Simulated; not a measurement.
**Single-point calculation, with input and output: C (part 1 of 2)**

System: C (slab, 28 atoms in the cell).
Method: DFT r2SCAN, scalar-relativistic, plane waves, PAW, no spin polarisation.

The structure derives from an entry of the Crystallography Open Database. It belongs to a series of runs on one base structure; here: (1 0 0) slab cut from the bulk. Figures and captions count atoms from 1; the log counts them from 0 in places.

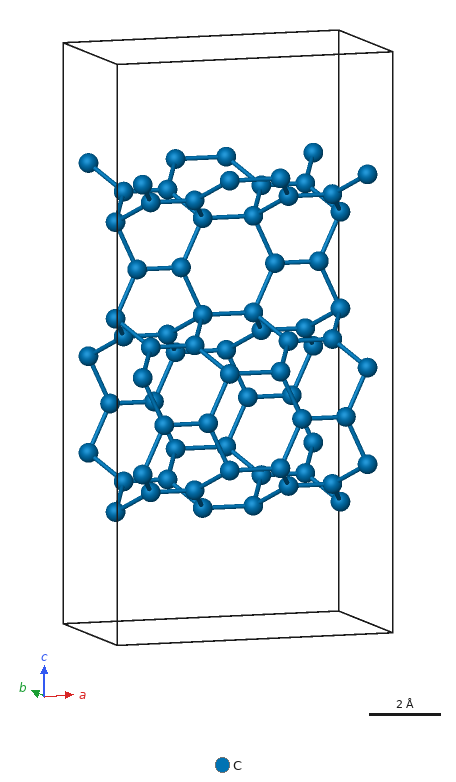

Figure 1. The structure as given in the input (ball-and-stick view of the 2 × 1 repeat of the cell, with the vacuum cut short, seen slightly off an axis). An atom can appear more than once, as a periodic image. Near neighbours in the periodic cell (some may lie outside the picture): C has 3 C at 1.32 to 1.54 Å; C has 4 C at 1.53 to 1.54 Å.

## The input
```yaml
crystal:
  lattice:
    - [4.1546453269, 0.0, 0.0]
    - [0.0, 4.824212822, 0.0]
    - [0.0, 0.0, 24.7484119999]
  atoms:
    - { symbol: C, position: [0.8160606683, 0.5, 0.3030497472] }
    - { symbol: C, position: [0.1839393317, 0.5, 0.3030497472] }
    - { symbol: C, position: [0.6592708368, 0.25, 0.3311854976] }
    - { symbol: C, position: [0.6592708368, 0.75, 0.3311854976] }
    - { symbol: C, position: [0.3407291632, 0.25, 0.3311854976] }
    - { symbol: C, position: [0.3407291632, 0.75, 0.3311854976] }
    - { symbol: C, position: [0.8160606683, 0.0, 0.359321248] }
    - { symbol: C, position: [0.1839393317, 0.0, 0.359321248] }
    - { symbol: C, position: [0.6592708368, 0.0, 0.4155927488] }
    - { symbol: C, position: [0.3407291632, 0.0, 0.4155927488] }
    - { symbol: C, position: [0.8160606683, 0.0, 0.4718642496] }
    - { symbol: C, position: [0.1839393317, 0.0, 0.4718642496] }
    - { symbol: C, position: [0.6592708368, 0.75, 0.5] }
    - { symbol: C, position: [0.6592708368, 0.25, 0.5] }
    - { symbol: C, position: [0.3407291632, 0.75, 0.5] }
    - { symbol: C, position: [0.3407291632, 0.25, 0.5] }
    - { symbol: C, position: [0.8160606683, 0.5, 0.5281357504] }
    - { symbol: C, position: [0.1839393317, 0.5, 0.5281357504] }
    - { symbol: C, position: [0.6592708368, 0.5, 0.5844072512] }
    - { symbol: C, position: [0.3407291632, 0.5, 0.5844072512] }
    - { symbol: C, position: [0.8160606683, 0.5, 0.640678752] }
    - { symbol: C, position: [0.1839393317, 0.5, 0.640678752] }
    - { symbol: C, position: [0.6592708368, 0.25, 0.6688145024] }
    - { symbol: C, position: [0.6592708368, 0.75, 0.6688145024] }
    - { symbol: C, position: [0.3407291632, 0.25, 0.6688145024] }
    - { symbol: C, position: [0.3407291632, 0.75, 0.6688145024] }
    - { symbol: C, position: [0.8160606683, 0.0, 0.6969502528] }
    - { symbol: C, position: [0.1839393317, 0.0, 0.6969502528] }
basis:
  ecutwfc: 500
kpoints:
  mp_grid: { grid: [8, 7, 1] }
hamiltonian:
  xc: r2scan
scf:
  occupations: { method: gaussian, width: 0.1 }
output:
  forces: true
  stress: true
  eigenvalues: true
  write_density: true
  write_potential: true
  elf: true
  volumetric_format: npy
efield:
  axis: 3
  dipole_correction: true
  ramp_width: 0.04
```

Machine: 4 threads of Intel Xeon (Sapphire Rapids), 64 GiB of memory available, shared host.

Run as:
```bash
dft run input.yaml --threads 4 --pin off --max-ram 10240MiB --backend cpu --events-out ev --progress --plain --runs-dir out
```

## Log
```
Engine: dft, x86_64-unknown-linux-gnu
Pseudopotentials: kind: paw
Pseudopotential: C, paw, valence charge 4, recommended cutoff 500 eV (meta_gga), C.paw
Functional definition: r2SCAN
  parameter k0 = 0.174
  parameter k1 = 0.065
  parameter a1 = 4.9479
  exchange = r2scan_x(k0 = k0, k1 = k1, a1 = a1)
  correlation = r2scan_c
Crystal: 28 atoms, lattice volume = 496.030 Å³
Basis set: ecut = 500 eV, 12645 PW (Γ), exchange–correlation on 128×144×768 points (64 copies of the dense FFT grid, shifted against one another)
Bands: 84, of which v1, the nominal top of the filled ones, is band 56 counted from 1 (55 counted from 0)
Symmetry: 4 space group operations
k-points: 20 of 56
Non-local potential: C, projectors of the file, l = 0: 2, l = 1: 2, l = 2: 1
PAW form: soft (Blöchl's): semilocal exchange-correlation on the pseudo side does not see the compensation charge
PAW frozen core: C, regenerated for the run's functional (the file was generated under x = pbe(κ = 0.804, μ = 0.2195149727645171), c = pbe(β = 0.06672455060314922))
PAW one-centre angular grid: C, 302 points (default); XC on 239 of its mesh's 2573 points in the sphere
Initial density: superposition of atomic densities (neutral atoms: chi_scale 0, normalization atom), corrected by the library's trained network
Initial wavefunctions: pseudopotential atomic-orbital guess
Functional: x = r2scan, c = r2scan; τ floored in thin density (d = 2e-4 eV/Å³)
SCF iter   1: F=—  HF=-7026.553234 eV  |F-HF|=—  |Δ(HF+E_count)|=         —  Δρ=1.17e-2  dr2=8.64e-1  dr2_τ=5.12e0  ethr=1.77e-3  p=0.000 e·Å  D=2.03e-13 V/Å  ΔV_dip=-0.00 eV  dr2_dipole=1.41e-7  V_vac-E_F(+/−)=4.86/4.86 eV  ⟨swp⟩=13.6  Hψ=12701  notcnv=0  defer=229
efield: sawtooth ramp at fractional position 0.9800 (placed from the atoms, in the widest stretch of the axis that holds none; the zero of the levels goes with the place), width 0.0400; the density the first Hamiltonian is built on has a dipole p = 0.000 e·Å; the dipole correction subtracts the counter field D = 2.03e-13 V/Å, which shifts the + side's vacuum level by -0.00 eV against the − side's; the planar-averaged density in the ramp window peaks in size at 4.3e-5 e/Å³
preconditioner: auto → LDOS  [metal: Δε(μ)=0.098 eV  Ē_g=14.995 eV  σ=0.100 eV  W_gap=0.44  n_scr=84 (ndim 8)  ℏωp=17.6 eV  f_vac=0.511  D(μ)=1.94/eV (n_scr^D=6)  β→1.0]
SCF iter   2: F=—  HF=-7027.184480 eV  |F-HF|=—  |Δ(HF+E_count)|=   6.31e-1  Δρ=1.02e-2  dr2=8.62e-1  dr2_τ=5.95e-2  ethr=7.72e-4  p=-0.000 e·Å  D=-2.06e-5 V/Å  ΔV_dip=0.00 eV  dr2_dipole=2.47e-7  V_vac-E_F(+/−)=5.26/5.26 eV  ⟨swp⟩=3.4  Hψ=3683  notcnv=0  defer=438
SCF iter   3: F=—  HF=-7026.921760 eV  |F-HF|=—  |Δ(HF+E_count)|=   2.63e-1  Δρ=2.30e-3  dr2=2.81e-2  dr2_τ=2.83e-3  ethr=7.70e-4  p=-0.000 e·Å  D=-9.32e-6 V/Å  ΔV_dip=0.00 eV  dr2_dipole=3.95e-8  V_vac-E_F(+/−)=5.19/5.19 eV  ⟨swp⟩=2.0  Hψ=2462  notcnv=0  defer=438
SCF iter   4: F=—  HF=-7026.919622 eV  |F-HF|=—  |Δ(HF+E_count)|=   2.14e-3  Δρ=5.34e-4  dr2=1.67e-3  dr2_τ=1.43e-4  ethr=2.51e-5  p=0.000 e·Å  D=1.58e-7 V/Å  ΔV_dip=-0.00 eV  dr2_dipole=1.32e-12  V_vac-E_F(+/−)=5.22/5.22 eV  ⟨swp⟩=2.0  Hψ=2774  notcnv=0  defer=436
SCF iter   5: F=—  HF=-7026.919474 eV  |F-HF|=—  |Δ(HF+E_count)|=   1.48e-4  Δρ=1.57e-4  dr2=1.20e-4  dr2_τ=1.06e-5  ethr=1.49e-6  p=0.000 e·Å  D=1.01e-7 V/Å  ΔV_dip=-0.00 eV  dr2_dipole=2.21e-12  V_vac-E_F(+/−)=5.22/5.22 eV  ⟨swp⟩=2.0  Hψ=2329  notcnv=0  defer=436
SCF iter   6: F=—  HF=-7026.919517 eV  |F-HF|=—  |Δ(HF+E_count)|=   4.33e-5  Δρ=5.94e-5  dr2=1.40e-5  dr2_τ=1.79e-6  ethr=1.08e-7  p=-0.000 e·Å  D=-6.40e-8 V/Å  ΔV_dip=0.00 eV  dr2_dipole=7.28e-13  V_vac-E_F(+/−)=5.22/5.22 eV  ⟨swp⟩=2.0  Hψ=2320  notcnv=0  defer=436
SCF iter   7: F=—  HF=-7026.919888 eV  |F-HF|=—  |Δ(HF+E_count)|=   3.70e-4  Δρ=1.92e-5  dr2=9.33e-7  dr2_τ=1.00e-7  ethr=1.25e-8  p=0.000 e·Å  D=1.08e-8 V/Å  ΔV_dip=-0.00 eV  dr2_dipole=1.97e-12  V_vac-E_F(+/−)=5.22/5.22 eV  ⟨swp⟩=2.0  Hψ=2368  notcnv=0  defer=436
SCF iter   8: F=-7026.919889 eV  HF=-7026.919889 eV  |F-HF|=5.52e-8  |Δ(HF+E_count)|=   1.32e-6  Δρ=4.52e-6  dr2=6.59e-8  dr2_τ=6.04e-9  ethr=8.93e-11  p=0.000 e·Å  D=1.04e-8 V/Å  ΔV_dip=-0.00 eV  dr2_dipole=1.10e-14  V_vac-E_F(+/−)=5.22/5.22 eV  ⟨swp⟩=30.6  Hψ=19121  notcnv=0
SCF 1 converged in 8 iterations: F = -7026.919889 eV  dr2 = 6.59e-8
  greatest PAW one-centre occupation: 0.687 electrons in one spin orbital (limit 2), on the C atom at site 19 (counted from 0), in its partial waves of l = 0
```

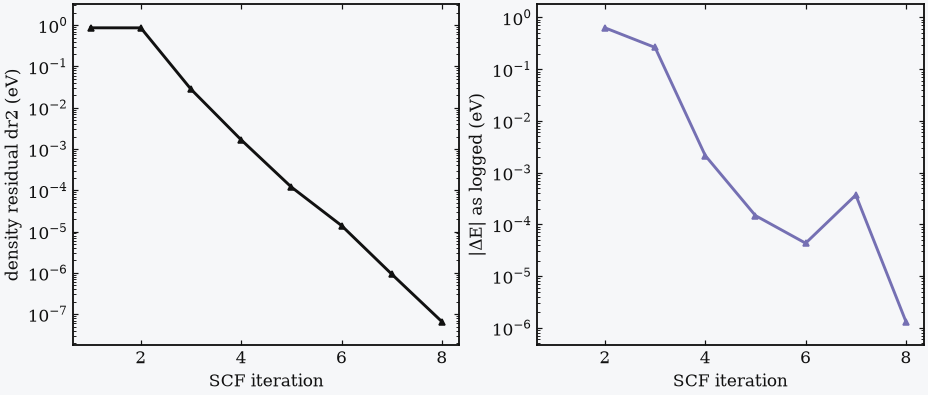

Figure 2. Convergence of the self-consistent field: density residual dr2 and size of the energy change against the SCF iteration. The residual falls at every step.

```
WARN: The output density's exchange-correlation potential varies sharply where the density is thin. Do not read a vacuum level from v_tot or v_xc, or from such a field of the output density. On a cell that repeats whose density bears no net charge and no dipole along the vacuum's axis use v_es (v_loc + v_h of the components); under efield.dipole_correction with no amplitude use v_es + v_field, which holds any external_charges[].barrier, or the levels of the report's work_function block, which leave it out; under a non-zero efield.amplitude the vacuum is tilted and has no level; on a cell that repeats and bears such a dipole with no correction it is tilted too, and efield.dipole_correction with no amplitude gives each side of its ramp a level where efield: is served; in a cell that repeats whose density bears a net charge (total_charge, or a fill off its count) it is curved and has none; of a slab under crystal.periodic whose density bears no net charge use v_es, which has a level on each side, short of where the two are joined; of another it falls or rises all the way out and has none; of a slab beside external_charges read slab_vacuum_level instead, which it has where they leave it neutral. The grid or the basis barely resolves most such structure, and the values can differ between equally converged runs; as a rule a tighter scf.convergence.dr2_threshold does not remove it. Where the density itself ripples (under the LDA too) a higher basis.ecutwfc lessens it. The files hold the spikes' plane waves up to the density's cutoff. Files: v_tot_of_output_density and the like, and their columns of v_z.tsv (output.write_potential); v_xc_of_output_density and the like, and their columns of v_comp_z.tsv (output.write_potential_components). Measured: with its Gaussian average of σ = 0.25 Å subtracted twice, the exchange-correlation potential is over 0.1 eV at 2748 of the grid points where the equally averaged density (valence and model cores) is under 1e-3 e/Å³, and 0.383 eV at the most among them, at an averaged density of 5.1e-9 e/Å³. The input density's (outcome.potential() and, of a run that writes arrays, v_tot and v_xc) is over 0.1 eV, so measured, at 1078 points of its own thin density, 0.456 eV at the most. See output.write_potential in the manual, Limitations
SCF converged after 8 iterations
Free energy (F): -7026.919889 eV
Harris-Foulkes:  -7026.919889 eV  (|F-HF|=5.52e-8)
Internal energy: -7026.909731 eV  (E = F + TS)
E sigma→0 (E₀):  -7026.914810 eV
Entropy (-TS):   -0.010158 eV (-0.363 meV/atom)
Fermi energy:    0.899252 eV
Dipole field:    D = -0.000000 V/Å  (p = -0.000000 e·Å, saw-weighted, corrected)
Work function:   Φ+ = 5.2195 eV   Φ− = 5.2195 eV
Levels:          The Fermi level and band energies are counted from a zero that moves with the ramp; work functions are not
--- Per-component energies (eV) ---
  E_band       = -944.831792
  E_kinetic    = 2516.765004
  E_local      = -71507.315488  (includes V_loc(G=0)·N_el)
  E_nonlocal   = 743.793140
  E_hartree    = 34600.785547
  E_xc         = -1313.612370
  E_vxc        = -1818.475582  (∫ρ·V_xc dr)
  E_paw        = -2818.813728  (= ΣΔE_a)
  E_vpaw       = -181.856986  (= ΣTr[D̂ρ^β])
  E_aug_tail   = 0.000118  (compensation charges beyond the density's cutoff)
  E_vtau       = 100.672590  (kinetic-family band-sum trace: ∫τ·v_τ [+ j·A + Jᵃ·Aᵃ] dr)
  E_efield     = 0.000000  (sawtooth field / dipole correction)
  E_vefield    = 0.000000  (∫n·V_field dr)
  E_ewald      = 30752.181711
  E_core_change = -0.693665  (= ΣΔE_core)
  E_smearing   = -0.010158  (= −TS)
  E_closure    = 0.000000  (closes the sum)
  Σ components = -7026.919889   (vs F -7026.919889, Δ=0.00e0)
```

Cost: the r2SCAN single point behind this (28 atoms in its input) needed 43 s (wall time) on 4 threads of Intel Xeon Platinum 8488C (Sapphire Rapids). The machine was shared, so the time is rough. The program was a development build.
